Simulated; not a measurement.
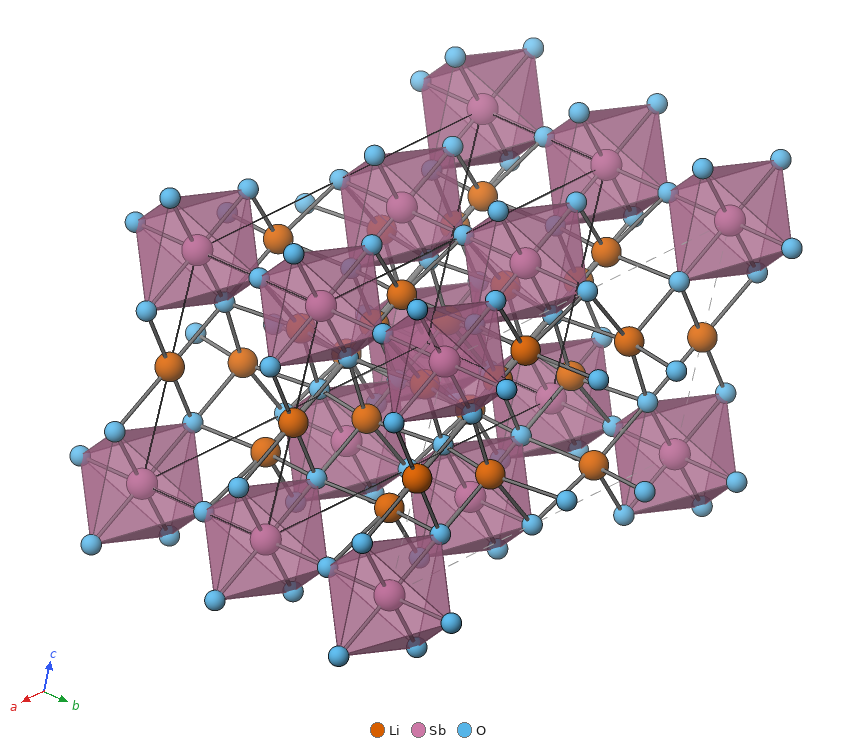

Polyhedral representation of a periodic structure, projected from a general direction. The solid frame is a single conventional unit cell within a 1×2×1 block. Some atoms of the next cells are drawn as well.

The cell is given by a = 9.678 Å, b = 4.006 Å, c = 5.794 Å, α = 90.00°, β = 108.87°, γ = 90.00°.

The composition is Li$_{5}$SbO$_{5}$.

Q: Which of the Bravais lattices applies?

A: Base-centred monoclinic.

Q: To which atoms is each Sb bonded?

A: Six O in an octahedral arrangement at about 2.0 Å.

Q: Describe the bonded network.

A: With all bonds counted the structure is a three-dimensional framework. Leaving out the bonds to Li, what remains is SbO5 chains along [010].

Q: Which coordination polyhedra are shown, and how do they join?

A: The polyhedra are SbO6 octahedra; they share corners.

The structure was taken from a structure listed in the Materials Project, with elements exchanged, so it need not be a known form of the compound. Earlier steps of the study may have refined or changed the cell and positions. It was run through an electronic-structure code as a DFT input.

Timing: the run behind this (11 atoms in its input, 2 SCF iterations) took 45 s of wall time on 2 threads of Arm Neoverse V1, with a peak memory of 0.82 GiB. The command was `dft run input.yaml --threads 2 --pin off --max-ram 5120MiB --backend cpu --events-out ev --progress --plain --runs-dir out`. The host was shared with other jobs. The program was a development build.
